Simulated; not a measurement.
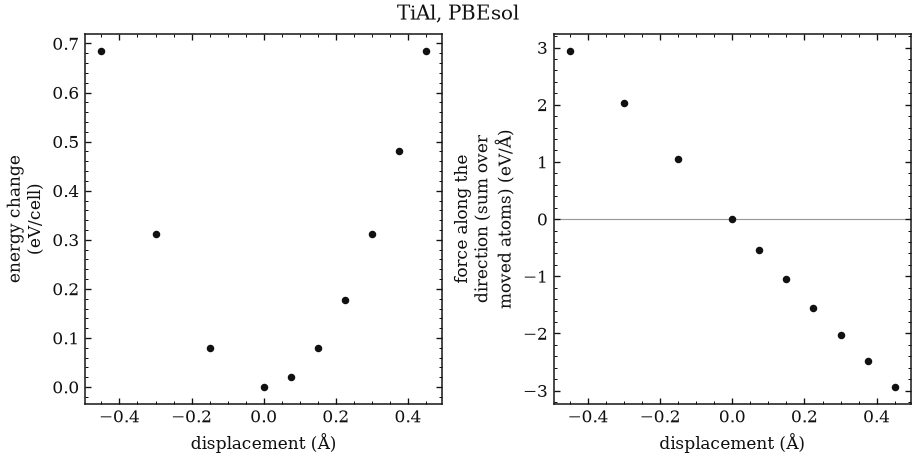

Plotted: energy change and force along the direction (sum over moved atoms) against displacement for TiAl, space group Pm-3m (No. 221).

Starting cell:
```
CELL_PARAMETERS angstrom
-3.15647 3.15647 3.15647
3.15647 -3.15647 3.15647
3.15647 3.15647 -3.15647
ATOMIC_POSITIONS crystal
Ti 0.00000 0.50000 0.50000
Ti 0.50000 0.00000 0.50000
Ti 0.50000 0.50000 0.00000
Ti 0.00000 0.00000 0.00000
Al 0.50000 0.50000 0.50000
Al 0.00000 0.00000 0.50000
Al 0.00000 0.50000 0.00000
Al 0.50000 0.00000 0.00000
```

Calculation: one atom of a crystal moved along a line, all else fixed, by plane-wave density functional theory with PAW datasets, free energies less that of the undisturbed cell; scalar-relativistic. Level: PBEsol, no spin polarisation.

wave cutoff 420 eV; k mesh 14×14×14; occupations Gaussian; smearing width 0.15 eV; k shift (0, 0, 0) (mesh steps); start relaxed; moved atom 5; direction (0, 0, 1) (Cartesian unit vector).

The points at displacement −0.3, 0.15 and 0.45 follow from computed ones by symmetry.

Is the starting structure at a minimum along this coordinate?

Answer. Yes: the energy rises on both sides of the starting structure, which is therefore a minimum along this path.

What does the force along the direction (sum over moved atoms) do across the range?

Answer. It falls from 2.94 eV/Å at displacement −0.450 Å to −2.94 eV/Å at 0.450 Å, and changes sign near 0.00 Å.

What does the calculation give for the harmonic force constant k (E = k x²/2 near the start)?

Answer. 7.12 eV/Å².

Time and hardware: 7 of the runs behind this (PBEsol single point; inputs of 8 atoms) took 10 to 40 s of wall time each (median 38 s), on one thread of AMD EPYC 9R45 (Zen 5). Launch command: `dft run input.yaml --threads 1 --pin off --max-ram 2560MiB --backend cpu --events-out ev --progress --plain --runs-dir out`. The hosts were shared with other jobs. The program was a development build.
